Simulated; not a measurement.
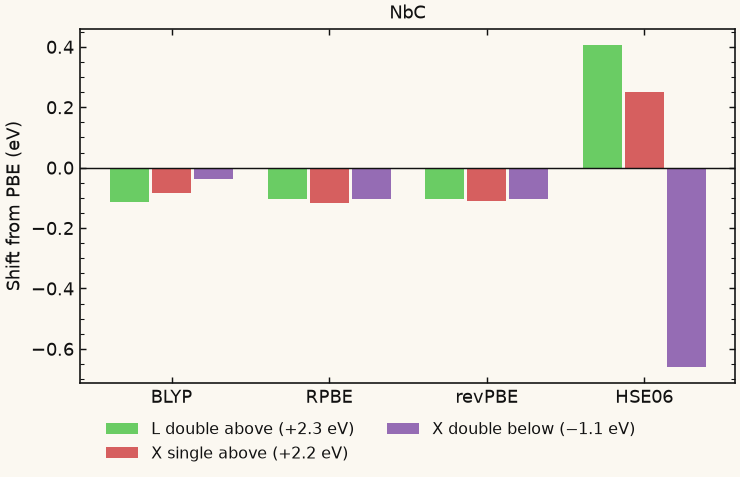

Levels near the Fermi level of rocksalt NbC, space group Fm-3m, 2 atoms in the primitive cell (cubic a = 4.469 Å), a metal, by five methods on one cell, as shifts from PBE. Each level is counted from the Fermi level of its run and named by k point, degeneracy (spin aside) and side; the legend gives its PBE energy.

**Which method departs most from PBE, and how?**

HSE06: it moves L double above by +0.40 eV, X single above by +0.25 eV and X double below by −0.66 eV. Exact exchange pushes filled levels down from the Fermi level and so widens the occupied bands. At these levels the other methods stay within 0.12 eV of PBE.

```
method  L double above (eV)  X single above (eV)  X double below (eV)
  BLYP                 2.19                 2.07                −1.18
   PBE                 2.30                 2.15                −1.14
  RPBE                 2.20                 2.04                −1.25
revPBE                 2.20                 2.04                −1.25
 HSE06                 2.71                 2.40                −1.80
```

Settings. BLYP: BLYP with D3(BJ)-ATM dispersion, built-in PAW, 10×10×10 k mesh in the self-consistent step, 420 eV cutoff, cold smearing of 0.1 eV. PBE: built-in PAW, 10×10×10 k mesh, 420 eV cutoff, Gaussian smearing of 0.011 eV. RPBE: built-in PAW, 10×10×10 k mesh, 420 eV cutoff, Fermi-Dirac smearing of 0.05 eV. revPBE: built-in PAW, 10×10×10 k mesh, 420 eV cutoff, Fermi-Dirac smearing of 0.05 eV. HSE06: built-in PAW, 6×6×6 k mesh, 420 eV cutoff, Fermi-Dirac smearing of 0.05 eV. No run carries moments or holds spin-orbit coupling.

BLYP, RPBE, revPBE and HSE06: the PAW data sets were made with another functional. HSE06: the k mesh is coarse, so the values aren't converged, least of all with exact exchange. The meshes or smearings differ, which moves the Fermi levels by some hundredths of an eV or more.

Cost: 5 timed runs behind this (inputs of 2 atoms) took 0.5 s to 1.9 min of wall time each (median 1 s), on 1 to 2 threads of various AMD EPYC, Arm Neoverse and Intel Xeon processors. Of these: PBE single point, 0.5 s on 2 threads; RPBE band structure, 1 s on 2 threads; revPBE band structure, 1 s on 2 threads; HSE06 band structure, 1.9 min on 2 threads. Launch command of the longest: `dft run input.yaml --threads 2 --pin off --max-ram 5632MiB --backend cpu --events-out ev --progress --plain --runs-dir out`. Each time covers all that its run computed. The hosts were shared, and the program was a development build.
